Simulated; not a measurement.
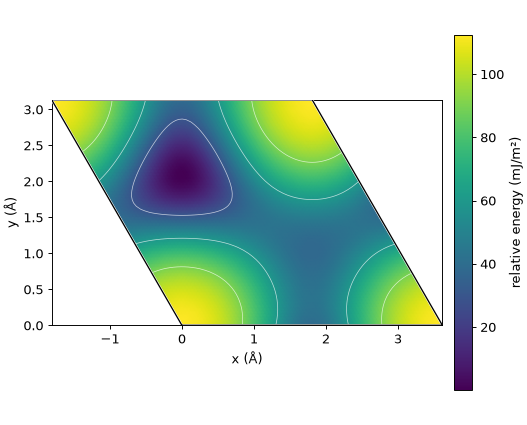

A bilayer of two HfS₂ sheets (1T type) (6 atoms in the cell). The upper layer of a bilayer is slid over the lower one; relaxed at each slide: the heights of all atoms; the origin of the map has S4 above S3. Places are given modulo a cell vector. The map is drawn in real space over the plane of the slide. The scan uses a 6 × 6 grid; 10 points were computed and 26 follow by symmetry. Energies are in mJ/m², from the lowest grid point. Theory: DFT PBE+D3(BJ), scalar-relativistic, plane waves, PAW. Settings: cutoff 420 eV, k-mesh 9×9×1, gaussian smearing 0.05 eV, no spin polarisation.

The picture shows a smooth colour map with a few white contour lines, the outline of one cell of the plane. Between grid points the surface is interpolated.

The lowest grid point is at (2/6, 4/6) of the cell vectors. A higher local minimum lies near (4/6, 2/6) of the cell vectors (38 mJ/m² above the lowest at that grid point). The highest grid point, (0/6, 0/6) of the cell vectors, lies 112 mJ/m² above the lowest. On the interpolated surface the easiest way out of the lowest well to the well at (4/6, 2/6) of the cell vectors passes a barrier of about 43 mJ/m². Facing atoms of the upper layer at the lowest point: S above S of a deeper plane, the Hf behind them above Hf; at the highest: S above S, the Hf behind them above S. The relaxed distance between the facing planes is 2.88 Å at the lowest and 3.42 Å at the highest point.

The scan is repeated rigidly (the distance between the facing planes is held at 3.24 Å); all else is set up alike. At a held distance the lowest stacking need not be the one that binds best once the distance relaxes.

Q: What will the new map look like?

A: The lowest place stays at (2/6, 4/6) of the cell vectors. The span from the lowest to the highest grid point shrinks from 112 to 91 mJ/m². The easiest pass out of the lowest well goes from about 43 to about 20 mJ/m² on the interpolated surfaces. Higher wells of the new map: (4/6, 2/6) of the cell vectors, 17 mJ/m² up (that grid point lay 38 mJ/m² up before). In the new map: facing atoms of the upper layer at the lowest point: S above S of a deeper plane, the Hf behind them above Hf; at the highest: S above S, the Hf behind them above S.

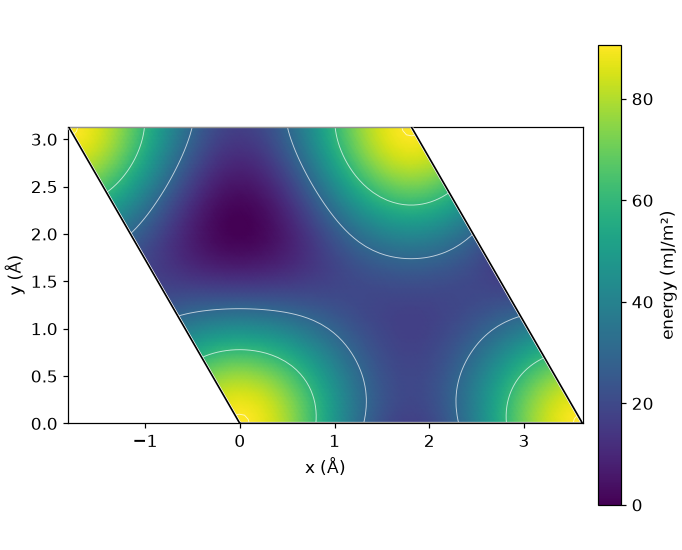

The map after the change, on a colour scale of its own. The picture shows a smooth colour map with a few white contour lines, the outline of one cell of the plane. Between grid points the surface is interpolated.

PAW datasets: the set soft_1.

Run times: of two timed runs behind this (inputs of 6 atoms), the shorter took 7.8 min of wall time and the longer 28 min, on one thread of Arm Neoverse V1. Launch command: `dft run input.yaml --threads 1 --pin off --max-ram 3072MiB --backend cpu --events-out ev --progress --plain --runs-dir out`. The hosts were shared, and the program was a development build.
